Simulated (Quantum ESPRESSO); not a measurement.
**Co: 7 runs along one coordinate**

System: Co (1 atom in the cell).
Method: Kohn-Sham DFT of a periodic cell, PBE, SSSP 1.3 efficiency PBE, spin-polarised (Quantum ESPRESSO 7.5).

The 7 runs differ only in the geometry, by an even scaling of the cell at fixed fractional positions. The structure derives from a Materials Project entry.

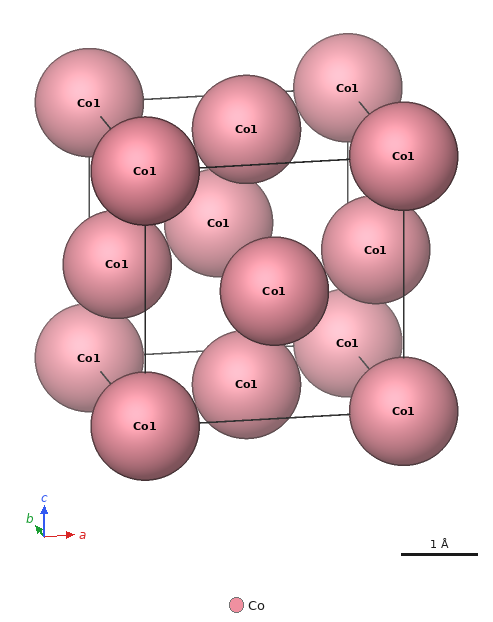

Figure 1. The structure of run 4 (spheres-only view of the cell 4 times as large as that of the calculation, set on its symmetry axes, seen slightly off an axis; atoms are numbered from 1 in the order of the input).

### The input of run 4
```
&CONTROL
  calculation = 'scf'
  prefix = 'pwscf'
  outdir = './tmp'
  pseudo_dir = './pseudo'
  tprnfor = .true.
  tstress = .true.
  disk_io = 'low'
/
&SYSTEM
  ibrav = 0
  nat = 1
  ntyp = 1
  ecutwfc = 55
  ecutrho = 440
  nbnd = 18
  occupations = 'smearing'
  smearing = 'fd'
  degauss = 0.00367493
  nspin = 2
  starting_magnetization(1) = 0.1176
/
&ELECTRONS
  conv_thr = 2d-10
  electron_maxstep = 120
  mixing_beta = 0.3
/
ATOMIC_SPECIES
Co    58.9332 Co_pbe_v1.2.uspp.F.UPF
CELL_PARAMETERS angstrom
   0.0000000000    1.7566572351    1.7566572351
   1.7566572351    0.0000000000    1.7566572351
   1.7566572351    1.7566572351    0.0000000000
ATOMIC_POSITIONS crystal
Co     0.0000000000    0.0000000000    0.0000000000
K_POINTS automatic
13 13 13 0 0 0
```

### File pp_density.in of run 4
```
&INPUTPP
  prefix = 'pwscf'
  outdir = './tmp'
  filplot = 'density.dat'
  plot_num = 0
/
&PLOT
  nfile = 1
  filepp(1) = 'density.dat'
  iflag = 3
  output_format = 6
  fileout = 'density.cube'
/
```

### File pp_potential.in of run 4
```
&INPUTPP
  prefix = 'pwscf'
  outdir = './tmp'
  filplot = 'potential.dat'
  plot_num = 11
/
&PLOT
  nfile = 1
  filepp(1) = 'potential.dat'
  iflag = 3
  output_format = 6
  fileout = 'potential.cube'
/
```

### File pp_spin.in of run 4
```
&INPUTPP
  prefix = 'pwscf'
  outdir = './tmp'
  filplot = 'spin.dat'
  plot_num = 6
/
&PLOT
  nfile = 1
  filepp(1) = 'spin.dat'
  iflag = 3
  output_format = 6
  fileout = 'spin.cube'
/
```

Command:
```bash
OMP_NUM_THREADS=1 pw.x -in pw.in > pw.out
OMP_NUM_THREADS=1 pp.x -in pp_density.in > pp_density.out
OMP_NUM_THREADS=1 pp.x -in pp_potential.in > pp_potential.out
OMP_NUM_THREADS=1 pp.x -in pp_spin.in > pp_spin.out
```

Lattice vectors (Å) and fractional positions of run 4:
```
   0.000000    1.756657    1.756657
   1.756657    0.000000    1.756657
   1.756657    1.756657    0.000000
Co  0.000000  0.000000  0.000000
```

Run 5 has the same physical settings and fractional positions; its lattice vectors (Å) are:
```
   0.000000    1.768291    1.768291
   1.768291    0.000000    1.768291
   1.768291    1.768291    0.000000
```

### Results, with one run withheld

| run | volume per atom (Å³) | free energy per atom, from the lowest run given (meV) | pressure (GPa) |
| --- | --- | --- | --- |
| 1 | 10.191 | 34.40 | 16.84 |
| 2 | 10.408 | 15.51 | 10.85 |
| 3 | 10.625 | 4.31 | 5.48 |
| 4 | 10.842 | 0.00 | 0.69 |
| 5 | 11.058 | ? | ? |
| 6 | 11.275 | 8.89 | −7.23 |
| 7 | 11.492 | 20.60 | −10.34 |

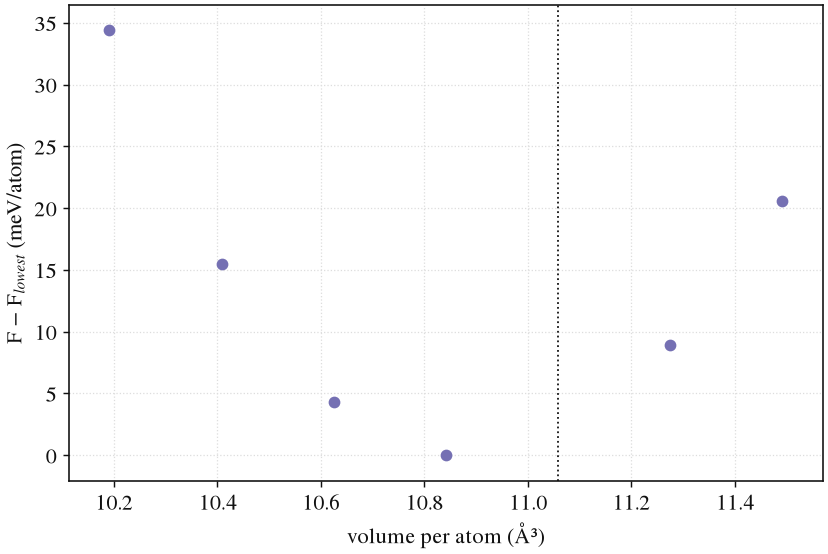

Figure 2. Free energy per atom of the runs given; the dotted line marks run 5.

Fit the runs given and predict run 5.

A cubic polynomial in V^(−2/3) (the Birch–Murnaghan form), fitted to the 6 runs given, misses them by at most 0.04 meV per atom. With x = V^(−2/3) − 0.20480 Å⁻², it reads F = 0.48613 + 951.91 x + 4.073e+05 x² + 1.3383e+06 x³ (meV per atom). At run 5 it gives 1.78 meV per atom, and the run itself gives 1.74. The slope of the fit gives a pressure −dF/dV of −3.34 GPa there, and the run prints −3.55 GPa. The two needn't agree exactly: the fit is approximate, and the printed stress carries an error of its own. The fit has its minimum at 10.883 Å³ per atom, where V d²F/dV² gives 218 GPa: the bulk modulus at this level, since symmetry fixes the shape and the positions.

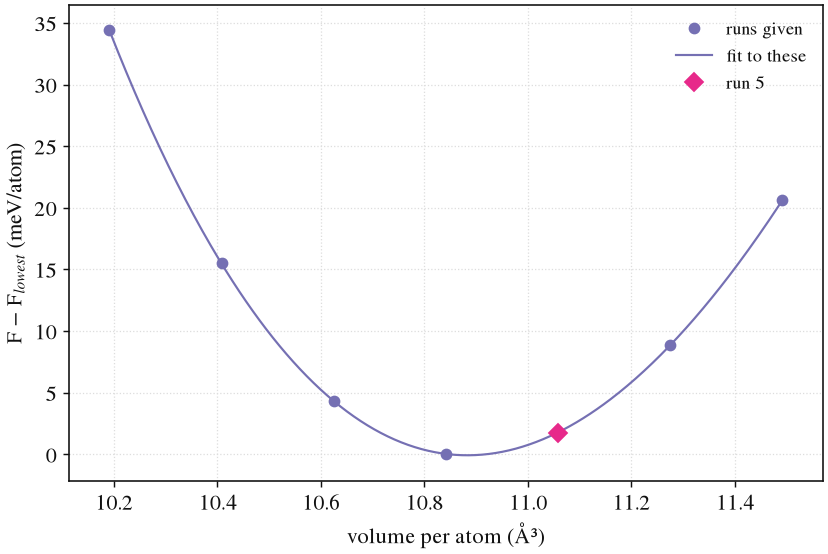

Figure 3. The fit and the withheld run.

### Some lines of the output (run 5)
```
[...]
     total energy              =    -298.41676255 Ry
     total energy              =    -298.48799517 Ry
     total energy              =    -298.48896376 Ry
     total energy              =    -298.48937175 Ry
     total energy              =    -298.48941905 Ry
     total energy              =    -298.48945991 Ry
     total energy              =    -298.48946155 Ry
     total energy              =    -298.48946181 Ry
     total energy              =    -298.48946184 Ry
     the Fermi energy is    18.1845 ev
!    total energy              =    -298.48946187 Ry
     The total energy is F=E-TS. E is the sum of the following terms:
     Computing stress (Cartesian axis) and pressure
          total   stress  (Ry/bohr**3)                   (kbar)     P=      -35.53
```

Time and hardware: 7 timed runs behind this (PBE single point) took 28 to 33 s of wall time each (median 29 s), on one thread of Arm Neoverse V1. The hosts were shared with other jobs, which can slow a run.
